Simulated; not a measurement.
# Geometry relaxation of TiAl3

The run: geometry relaxation of TiAl3 (Pm-3m, 4 atoms in the cell). Method and program: DFT PBE, scalar-relativistic, plane waves, PAW, no spin polarisation.

The structure derives from a Materials Project entry. It belongs to a series of runs on one base structure; here: relaxed at -1 GPa. Figures and captions count atoms from 1; the log counts them from 0 in places.

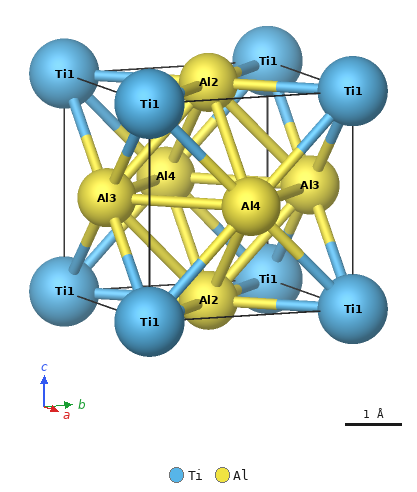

Figure 1. The structure as given in the input (ball-and-stick view of the cell of the calculation, seen slightly off an axis; atoms are numbered from 1 in the order of the input). Near neighbours in the crystal (not all of them lie inside the picture): Ti has 12 Al at 2.82 Å; Al has 8 Al at 2.82 Å and 4 Ti at 2.82 Å.

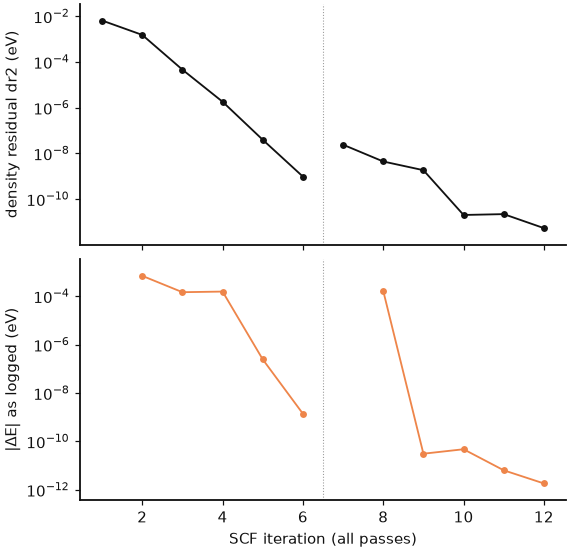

Figure 2. Convergence of the self-consistent field: density residual dr2 and size of the energy change against the SCF iteration. The dotted lines part the SCF passes of the relaxation: geometry steps, rejected trials and re-solves on a re-selected basis. The passes take 6 and 6 iterations.

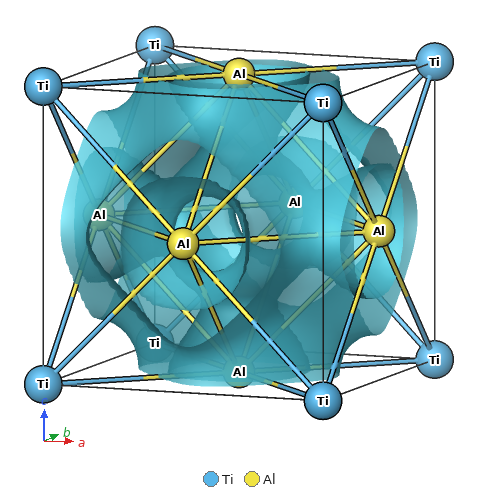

Figure 3. Isosurface of the ELF at 0.55 (cyan), seen slightly off an axis. Only the valence region is drawn (cores and ρ < 0.01 e/Å³ removed). Sticks mark near contacts. The outline is the cell set on symmetry axes. Along the contacts the grid gives the following. Ti–Al (2.82 Å): the ELF is about 0.35 at the midpoint, as expected for nearly free electrons, as in a simple metal. Al–Al (2.82 Å): the ELF peaks at about 0.65 between the atoms. In a PAW calculation such maps are meaningful between the atoms, not at the nuclei.

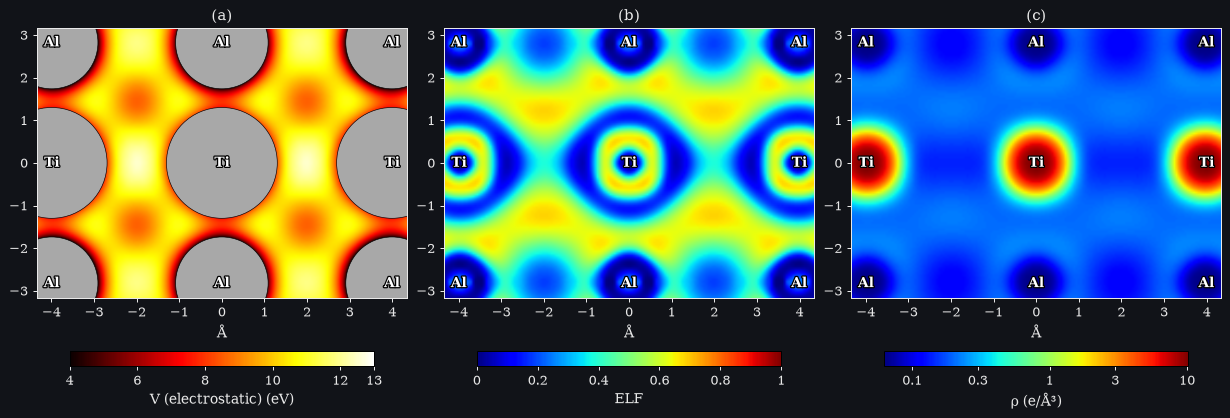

Figure 4. (a) electrostatic potential (local pseudopotential plus Hartree) felt by an electron; (b) ELF; (c) valence charge density (pseudo) on the (101) plane of the conventional cell. Grey discs, where drawn, cover atomic cores. The section cuts through Ti and Al sites. Ti–Al (2.82 Å): ρ is about 0.21 e/Å³ halfway; the ELF is about 0.35 at the midpoint, which marks nearly free electrons, as in a simple metal. Away from the nuclei the density in this plane falls to 0.11 e/Å³ at its lowest. The strong features right at Ti lie inside the PAW spheres (semicore, d or f shells) and say nothing about bonding. Outside the cores the potential energy rises away from the atoms and is highest about 2.0 Å from the nearest atoms; outside the discs it spans about 8 eV, and its zero is arbitrary.

The input that produced these results follows, with the program's output.

**Input file**
```yaml
crystal:
  lattice:
    - [3.9927080794, 0.0, 0.0]
    - [0.0, 3.9927080794, 0.0]
    - [0.0, 0.0, 3.9927080794]
  atoms:
    - { symbol: Ti, position: [0.0, 0.0, 0.0] }
    - { symbol: Al, position: [0.5, 0.5, 0.0] }
    - { symbol: Al, position: [0.5, 0.0, 0.5] }
    - { symbol: Al, position: [0.0, 0.5, 0.5] }
basis:
  ecutwfc: 420
kpoints:
  mp_grid: { grid: [10, 10, 10] }
hamiltonian:
  xc: pbe
scf:
  occupations: { method: gaussian, width: 0.1 }
output:
  forces: true
  stress: true
  eigenvalues: true
  write_density: true
  write_potential: true
  elf: true
  volumetric_format: npy
relax:
  adjacent_minimum: "off"
  f_tol: 0.008
  max_steps: 50
  cell: { stress_tol: 0.08, p_target: -1.0 }
```

Launched with:
```bash
dft run input.yaml --threads 1 --pin off --max-ram 2560MiB --backend cpu --events-out ev --progress --plain --runs-dir out
```

**What the program printed**
```
Engine: dft, aarch64-unknown-linux-gnu
Pseudopotentials: kind: paw
Pseudopotential: Ti, paw, valence charge 12, recommended cutoff 420 eV (normal), Ti.paw
Pseudopotential: Al, paw, valence charge 3, recommended cutoff 420 eV (normal), Al.paw
Functional definition: PBE
  parameter kappa = 0.804
  parameter beta = 0.06672455060314922
  exchange = pbe_x(kappa = kappa, mu = beta*pi^2/3)
  correlation = pbe_c(beta = beta)
Crystal: 4 atoms, lattice volume = 63.651 Å³
Basis set: ecut = 420 eV, 1237 PW (Γ), exchange–correlation on 54×54×54 points (8 copies of the dense FFT grid, shifted against one another)
Bands: 15, of which v1, the nominal top of the filled ones, is band 11 counted from 1 (10 counted from 0)
Symmetry: 48 space group operations
Space group: Pm-3m (ITA 221), of the structure as read, at distance tolerance 4.0e-5 Å
k-points: 56 of 1000
Non-local potential: Ti, projectors of the file, l = 0: 3, l = 1: 2, l = 2: 3, l = 3: 1
Non-local potential: Al, projectors of the file, l = 0: 2, l = 1: 2, l = 2: 1
PAW form: soft (Blöchl's): semilocal exchange-correlation on the pseudo side does not see the compensation charge
PAW one-centre angular grid: Ti, 590 points (default); XC on 64 Gauss nodes
PAW one-centre angular grid: Al, 110 points (default); XC on 64 Gauss nodes
Initial density: superposition of atomic densities (neutral atoms: chi_scale 0, normalization atom), corrected by the library's trained network
Initial wavefunctions: pseudopotential atomic-orbital guess
Functional: x = pbe(κ = 0.804, μ = 0.2195149727645171), c = pbe(β = 0.06672455060314922)
SCF iter   1: F=—  HF=-4113.653980 eV  |F-HF|=—  |Δ(HF+E_count)|=         —  Δρ=2.22e-3  dr2=6.52e-3  ethr=1.77e-3  ⟨swp⟩=5.4  Hψ=4761  notcnv=0
preconditioner: auto → Kerker (q_TF=auto, 2.268 Å⁻¹)  [metal: Δε(μ)=0.041 eV  Ē_g=5.420 eV  σ=0.100 eV  W_gap=0.22  n_scr=18 (ndim 8)  ℏωp=16.8 eV  f_vac=0.000  D(μ)=2.21/eV (n_scr^D=18)]
SCF iter   2: F=—  HF=-4113.653278 eV  |F-HF|=—  |Δ(HF+E_count)|=   7.02e-4  Δρ=1.11e-3  dr2=1.53e-3  ethr=3.10e-5  ⟨swp⟩=1.0  Hψ=1288  notcnv=0
SCF iter   3: F=—  HF=-4113.653129 eV  |F-HF|=—  |Δ(HF+E_count)|=   1.48e-4  Δρ=2.05e-4  dr2=4.61e-5  ethr=7.26e-6  ⟨swp⟩=2.3  Hψ=1079  notcnv=0
SCF iter   4: F=—  HF=-4113.653286 eV  |F-HF|=—  |Δ(HF+E_count)|=   1.57e-4  Δρ=4.84e-5  dr2=1.82e-6  ethr=2.20e-7  ⟨swp⟩=2.3  Hψ=1134  notcnv=0
iter 5 did not close the SCF: its close was put off for the readings that it lacked (scf_convergence_deferred on its scf_iter line)
SCF iter   5: F=-4113.653286 eV  HF=-4113.653286 eV  |F-HF|=1.14e-8  |Δ(HF+E_count)|=   2.46e-7  Δρ=7.93e-6  dr2=3.94e-8  ethr=8.66e-9  ⟨swp⟩=2.4  Hψ=1122  notcnv=0
SCF iter   6: F=-4113.653286 eV  HF=-4113.653286 eV  |F-HF|=3.69e-10  |Δ(HF+E_count)|=   1.39e-9  Δρ=1.19e-6  dr2=9.65e-10  ethr=1.88e-10  ⟨swp⟩=4.8  Hψ=4167  notcnv=0
SCF 1 converged in 6 iterations: F = -4113.653286 eV  dr2 = 9.65e-10
  greatest PAW one-centre occupation: 0.999 electrons in one spin orbital (limit 2), on the Ti atom at site 0 (counted from 0), in its partial waves of l = 0
relax step   1: F+E_penalty+E_count = -4113.65328610 eV  Δ(F+E_penalty+E_count) = +0.000e0 eV  max|allowed force component| = 3.747e-30 eV/Å  Δτ_max = 0.0000 Å  P = -1.019 GPa  Ω = 63.651 Å³  (6 SCF iters, dr2 threshold 1.00e-7 eV, accepted)
Initial density: handed on by an earlier stage of this run
Initial wavefunctions: pseudopotential atomic-orbital guess (no wavefunctions were taken with the density)
iter 1 solved again at ethr=4.64e-8 eV; its pass at ethr=3.10e-3 eV (dr2=9.74e-6 eV) is discarded
SCF iter   1: F=—  HF=-4113.653119 eV  |F-HF|=—  |Δ(HF+E_count)|=         —  Δρ=5.62e-6  dr2=2.40e-8  ethr=4.64e-8  ⟨swp⟩=2.8  Hψ=6872  notcnv=0
preconditioner: auto → Kerker (q_TF=auto, 2.268 Å⁻¹)  [metal: Δε(μ)=0.035 eV  Ē_g=5.425 eV  σ=0.100 eV  W_gap=0.20  n_scr=18 (ndim 8)  ℏωp=16.8 eV  f_vac=0.000  D(μ)=2.22/eV (n_scr^D=18)]
SCF iter   2: F=—  HF=-4113.653286 eV  |F-HF|=—  |Δ(HF+E_count)|=   1.67e-4  Δρ=2.38e-6  dr2=4.42e-9  ethr=1.14e-10  ⟨swp⟩=2.1  Hψ=1465  notcnv=0
SCF iter   3: F=—  HF=-4113.653286 eV  |F-HF|=—  |Δ(HF+E_count)|=  3.09e-11  Δρ=1.56e-6  dr2=1.84e-9  ethr=2.10e-11  ⟨swp⟩=1.0  Hψ=840  notcnv=0
iter 4 did not close the SCF: its close was put off for the readings that it lacked (scf_convergence_deferred on its scf_iter line)
SCF iter   4: F=-4113.653286 eV  HF=-4113.653286 eV  |F-HF|=5.46e-12  |Δ(HF+E_count)|=  4.73e-11  Δρ=1.68e-7  dr2=2.02e-11  ethr=8.77e-12  ⟨swp⟩=2.1  Hψ=1024  notcnv=0
iter 5 did not close the SCF: its close was put off for the readings that it lacked (scf_convergence_deferred on its scf_iter line)
SCF iter   5: F=-4113.653286 eV  HF=-4113.653286 eV  |F-HF|=1.00e-11  |Δ(HF+E_count)|=  6.37e-12  Δρ=1.76e-7  dr2=2.20e-11  ethr=1.00e-12  ⟨swp⟩=1.0  Hψ=840  notcnv=0
SCF iter   6: F=-4113.653286 eV  HF=-4113.653286 eV  |F-HF|=2.73e-12  |Δ(HF+E_count)|=  1.82e-12  Δρ=8.77e-8  dr2=5.37e-12  ethr=1.00e-12  ⟨swp⟩=3.0  Hψ=2866  notcnv=0
SCF 2 converged in 6 iterations: F = -4113.653286 eV  dr2 = 5.37e-12
relax step   2: F+E_penalty+E_count = -4113.65328610 eV  Δ(F+E_penalty+E_count) = -2.410e-10 eV  max|allowed force component| = 3.977e-30 eV/Å  Δτ_max = 0.0000 Å  P = -1.019 GPa  Ω = 63.651 Å³  stress off target by 1.94e-2 GPa  SCF on the basis re-selected at this cell (its energy is not comparable with the rows above)  (6 SCF iters)
basis re-selected at this cell: Δ(F+E_penalty+E_count) = -2.410e-10 eV, ΔP = +0.000 GPa vs the last step (what re-selecting the basis moved, of the pressure what is left beyond the Pulay correction that the steps carried, after the strain that the cell walked since its last selection, with what the two solves' SCF thresholds leave and, on support functions, any second-order correction that the steps lacked; it is no measure of the basis error at this ecutwfc). This SCF's stress stands 1.94e-2 GPa from its target on what of the cell is left free (relax.cell.stress_tol is 8.00e-2 GPa) and its largest allowed force component is 3.98e-30 eV/Å (relax.f_tol is 8.00e-3 eV/Å): within both
SCF converged after 6 iterations
Free energy (F): -4113.653286 eV
Harris-Foulkes:  -4113.653286 eV  (|F-HF|=2.73e-12)
Internal energy: -4113.642184 eV  (E = F + TS)
E sigma→0 (E₀):  -4113.647735 eV
Entropy (-TS):   -0.011102 eV (-2.775 meV/atom)
Fermi energy:    10.165587 eV
--- Per-component energies (eV) ---
  E_band       = -152.940416
  E_kinetic    = 343.823356
  E_local      = -1197.866689  (includes V_loc(G=0)·N_el)
  E_nonlocal   = 40.324152
  E_hartree    = 527.309099
  E_xc         = -217.850472
  E_vxc        = -210.407509  (∫ρ·V_xc dr)
  E_paw        = -2450.872651  (= ΣΔE_a)
  E_vpaw       = -183.431963  (= ΣTr[D̂ρ^β])
  E_aug_tail   = 0.000117  (compensation charges beyond the density's cutoff)
  E_ewald      = -1158.509097
  E_smearing   = -0.011102  (= −TS)
  E_closure    = 0.000000  (closes the sum)
  Σ components = -4113.653286   (vs F -4113.653286, Δ=0.00e0)
--- Forces (eV/Å), atoms counted from 1 ---
  atom   1  Ti    -0.00000000    -0.00000000     0.00000000
  atom   2  Al    -0.00000000     0.00000000     0.00000000
  atom   3  Al    -0.00000000    -0.00000000     0.00000000
  atom   4  Al     0.00000000     0.00000000     0.00000000
  max |Σ_I F_I| component: 4.08e-30 eV/Å
--- Stress (GPa, compression-positive) ---
       -1.019426       0.000000       0.000000
        0.000000      -1.019426       0.000000
        0.000000       0.000000      -1.019426
  P = ⅓ Tr σ = -1.0194 GPa (-10.194 kbar)
--- Band table (eV; the first three rows and the last of 56) ---
  k-point 0: bands = ["-46.8539", "-23.1556", "-23.1556", "-23.1556", "-0.5240", "7.0992", "7.0992", "7.9915", "7.9915", "7.9915", "10.2940", "10.2940", "10.2940", "10.8759", "14.0325"]
  k-point 1: bands = ["-46.8538", "-23.1573", "-23.1555", "-23.1555", "-0.4288", "6.3514", "7.1649", "7.9888", "7.9888", "8.4145", "10.3149", "10.3149", "10.3151", "11.2855", "13.7160"]
  k-point 2: bands = ["-46.8536", "-23.1617", "-23.1552", "-23.1552", "-0.1455", "5.1641", "7.3526", "7.9781", "7.9781", "8.9539", "10.3716", "10.3927", "10.3927", "11.9844", "12.9943"]
  k-point 55: bands = ["-46.8520", "-23.1689", "-23.1689", "-23.1689", "5.0347", "5.0347", "5.0347", "5.2631", "6.6756", "6.6756", "6.6756", "10.3029", "11.3237", "11.3237", "12.8050"]
--- Relaxed structure (1 steps of the walk, 1 accepted, 1 SCFs on fresh bases) ---
  F+E_penalty+E_count = -4113.65328610 eV   max|allowed force component| = 3.977e-30 eV/Å   (the final SCF, on the basis selected at the relaxed cell)
  cell:  # Å, volume = 63.6506 Å³
    - [3.9927080794, 0.0, 0.0]
    - [0.0, 3.9927080794, 0.0]
    - [0.0, 0.0, 3.9927080794]
  atoms:
    - { symbol: Ti, position: [0.0, 0.0, 0.0] }
    - { symbol: Al, position: [0.49999999999999994, 0.49999999999999994, 0.0] }
    - { symbol: Al, position: [0.49999999999999994, 0.0, 0.49999999999999994] }
    - { symbol: Al, position: [0.0, 0.49999999999999994, 0.49999999999999994] }
```

**Trajectory as extended XYZ (Å, eV, eV/Å), 2 frames, from step=1 to step=2**
```
4
Lattice="3.9927 0.0000 0.0000 0.0000 3.9927 0.0000 0.0000 0.0000 3.9927" Properties=species:S:1:pos:R:3:forces:R:3 step=1 energy=-4113.65329 pressure_GPa=-1.02
Ti    0.0000    0.0000    0.0000    0.0000   0.0000   0.0000
Al    1.9964    1.9964    0.0000    0.0000   0.0000   0.0000
Al    1.9964    0.0000    1.9964    0.0000   0.0000   0.0000
Al    0.0000    1.9964    1.9964    0.0000   0.0000   0.0000
4
Lattice="3.9927 0.0000 0.0000 0.0000 3.9927 0.0000 0.0000 0.0000 3.9927" Properties=species:S:1:pos:R:3:forces:R:3 step=2 energy=-4113.65329 pressure_GPa=-1.02
Ti    0.0000    0.0000    0.0000    0.0000   0.0000   0.0000
Al    1.9964    1.9964    0.0000    0.0000   0.0000   0.0000
Al    1.9964    0.0000    1.9964    0.0000   0.0000   0.0000
Al    0.0000    1.9964    1.9964    0.0000   0.0000   0.0000
```

**Key numbers**

```csv
quantity,value
outcome,converged
space group (tolerance 0.01 Å),Pm-3m (221)
electrons treated,21
free energy,−4113.6533 eV
Fermi energy,10.166 eV
gap on the k-point mesh,none (metallic)
pressure,−1.02 GPa
final volume,63.65 Å³
largest force (length of the vector) at the end,under 0.001 eV/Å
final cell,"a = 3.993 Å, b = 3.993 Å, c = 3.993 Å, α = 90.00°, β = 90.00°, γ = 90.00°"
hardware,"1 thread of Arm Neoverse V2, 128 GiB of memory available, shared host"
wall time,7.5 s
peak memory,0.35 GiB
```
